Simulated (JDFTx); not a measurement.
**Energy of CdTe along an even scaling of the cell**

System: CdTe (2 atoms in the cell).
Method: Kohn-Sham DFT of a periodic cell, PBEsol, PseudoDojo-SR-PBEsol-0.4.1-standard, no spin polarisation (JDFTx 1.7.0 (patched build)).

The 7 runs differ only in the geometry, by an even scaling of the cell at fixed fractional positions. The structure derives from an entry of the Crystallography Open Database.

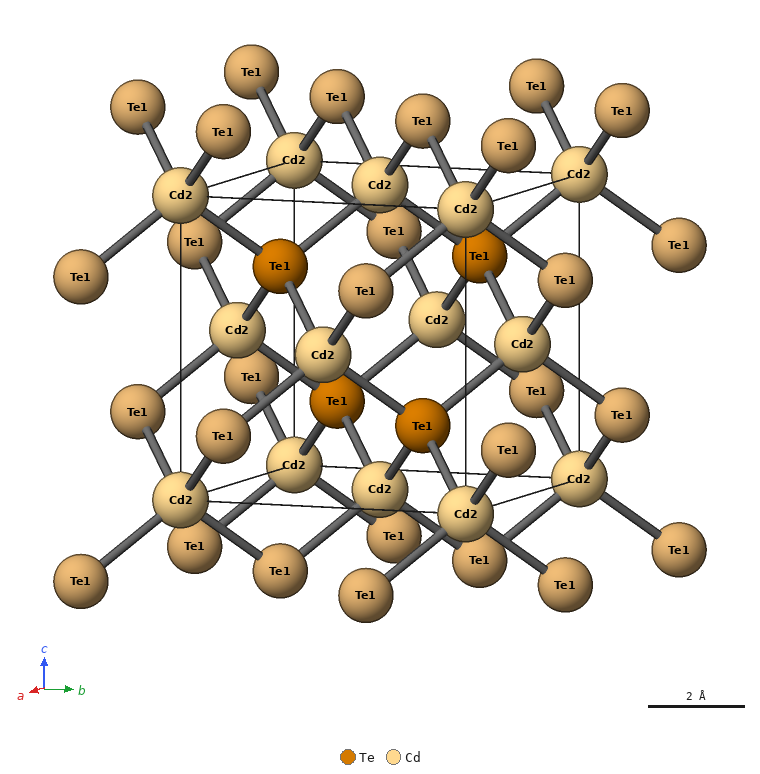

Figure 1. The structure of run 4 (ball-and-stick view of the cell 4 times as large as that of the calculation, set on its symmetry axes, seen slightly off an axis; neighbours outside the cell are drawn fainter; atoms are numbered from 1 in the order of the input). An atom can appear more than once, as a periodic image.

**The input of run 4**
```
include CdTe.lattice
coords-type Lattice
include CdTe.ionpos

ion-species pseudo/Te.upf
ion-species pseudo/Cd.upf
elec-cutoff 51 408
elec-ex-corr gga-PBEsol
kpoint-folding 7 7 7
elec-smearing Fermi 0.0018374661
elec-n-bands 25
electronic-SCF nIterations 100 energyDiffThreshold 1e-09
electronic-minimize nIterations 30 energyDiffThreshold 1e-7
forces-output-coords Cartesian

dump-name run.$VAR
dump End Ecomponents EigStats BandEigs Kpoints Forces Stress ElecDensity Dtot KEdensity
```

**File CdTe.lattice of run 4**
```
lattice \
    0.0000000000     6.0565722294     6.0565722294 \
    6.0565722294     0.0000000000     6.0565722294 \
    6.0565722294     6.0565722294     0.0000000000
```

**File CdTe.ionpos of run 4**
```
ion Te     0.7500000000     0.7500000000     0.7500000000 1
ion Cd     0.0000000000     0.0000000000     0.0000000000 1
```

Command:
```bash
jdftx -c 1 -i CdTe.in -o CdTe.out
```

Lattice vectors (Å) and fractional positions of run 4:
```
   0.000000    3.205000    3.205000
   3.205000    0.000000    3.205000
   3.205000    3.205000    0.000000
Te  0.750000  0.750000  0.750000
Cd  0.000000  0.000000  0.000000
```

Run 5 differs from it as follows:
```diff
-    0.0000000000     6.0565722294     6.0565722294 \
-    6.0565722294     0.0000000000     6.0565722294 \
-    6.0565722294     6.0565722294     0.0000000000
+    0.0000000000     6.0966831482     6.0966831482 \
+    6.0966831482     0.0000000000     6.0966831482 \
+    6.0966831482     6.0966831482     0.0000000000
```

**Results, with one run withheld**

```csv
run,volume per atom (Å³),"free energy per atom, from the lowest run given (meV)",pressure (GPa),gap on the mesh (eV)
1,30.947,49.29,5.26,0.94
2,31.605,30.23,3.94,0.88
3,32.263,16.29,2.77,0.82
4,32.922,6.92,1.72,0.76
5,33.580,?,?,?
6,34.239,0.00,−0.06,0.64
7,34.897,1.63,−0.81,0.59
```

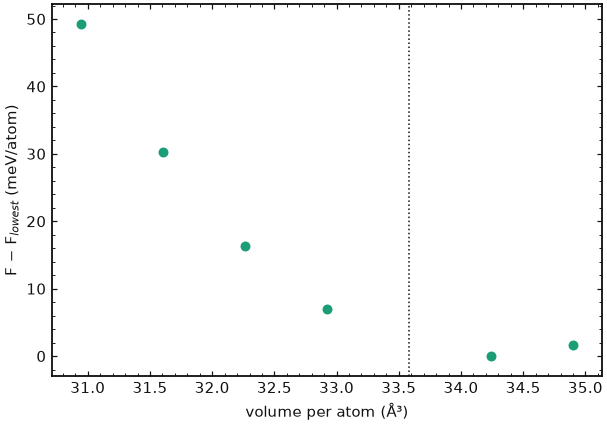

Figure 2. Free energy per atom of the runs given; the dotted line marks run 5.

What should run 5 give?

A cubic polynomial in V^(−2/3) (the Birch–Murnaghan form), fitted to the 6 runs given, misses them by under 0.01 meV per atom. With x = V^(−2/3) − 0.09767 Å⁻², it reads F = 8.8102 + 6310.6 x + 1.1442e+06 x² + 4.9674e+06 x³ (meV per atom). At run 5 it gives 1.64 meV per atom, and the run itself gives 1.64. The slope of the fit gives a pressure −dF/dV of 0.83 GPa there, and the run prints 0.78 GPa. The fit has its minimum at 34.227 Å³ per atom, where V d²F/dV² gives 41.3 GPa: the bulk modulus at this level, since symmetry fixes the shape and the positions. The gap on the mesh goes, without turning, from 0.94 eV in run 1 to 0.59 eV in run 7; run 5 has 0.70 eV. These are gaps of this functional on this mesh, which can miss the band edges; they aren't the measured gap.

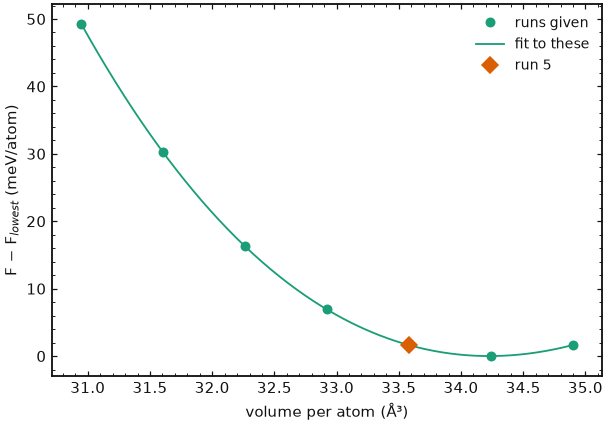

Figure 3. The fit and the withheld run.

**Some lines of the output (run 5)**
```
[...]
unit cell volume = 453.222
     Etot =     -261.3321640288757521
        F =     -261.3321643368599894
	HOMO-LUMO gap: +0.025643
	Optical gap  : +0.025643 at state 0 ( [ +0.000000 +0.000000 +0.000000 ] spin 0 )
```

Time and hardware: 7 timed runs behind this (PBEsol equation of state; inputs of 2 atoms) took 2.8 to 3.3 min of wall time each (median 2.8 min), on one thread of Arm Neoverse V2. The hosts were shared with other jobs.
